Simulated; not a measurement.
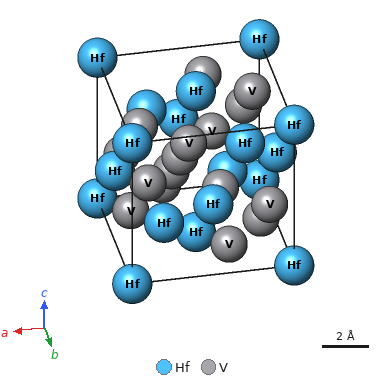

Spheres-only representation of a periodic structure, projected from a general direction. The edges of the conventional unit cell are marked.

It has the composition HfV₂. The symmetry is that of Fd-3m (No. 227), on a face-centred cubic lattice. It belongs to the family called cubic Laves phase (C15, MgCu₂ type). One cell contains 8 Hf, 16 V, 24 atoms in all. Hf bonds to twelve V and four Hf (about 3.0 Å to V, 3.1 Å to Hf). Each V atom is coordinated by six Hf and six V (about 3.0 Å to Hf, 2.6 Å to V).

The initial geometry was a structure as deposited in the Crystallography Open Database. The cell was then set to another volume. It was run through an electronic-structure code as a DFT input.

Time and hardware: the PBEsol single point behind this (6 atoms in its input) took 16 s (wall time) on 4 threads of Arm Neoverse V1, with a peak memory of 0.66 GiB. The host was shared with other jobs. The program was a development build.
